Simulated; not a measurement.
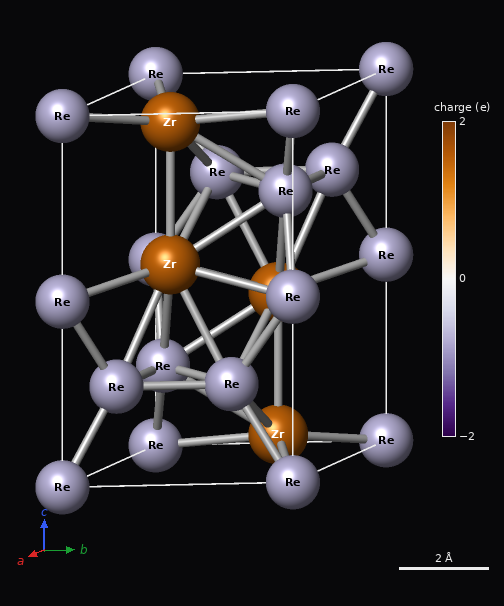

Crystal structure, ball-and-stick style, seen slightly off an axis. Lines trace the edges of the simulation cell. The atoms of this ZrRe2 cell are coloured by their Bader charge.

Level of theory and settings: unnamed code, DFT, PAW plane waves, PBE, 420 eV cutoff, 8×8×4 k-points, Fermi-Dirac smearing of 0.019 eV, no spin polarisation. The pressure of the cell is 11 GPa.

Q: Which element is the most positive, and which the most negative?

A: Most positive: Zr; most negative: Re. Charges: about Zr +1.5 e; Re -0.8 e.

About the cell: it is a structure as deposited in the Crystallography Open Database, scaled to 98.4 % of the listed volume, and it is unrelaxed. It was run through an electronic-structure code as a DFT input.

At this level of theory the cell isn't at rest (compressed, at 11 GPa and force components up to 1.6 eV/Å), so its distances can differ from those at equilibrium, the more so the softer the solid.

Cost: the run behind this (12 atoms in its input) took 5.1 min of wall time on one thread of Intel Xeon Platinum 8375C (Ice Lake). The host was shared, and the program was a development build.
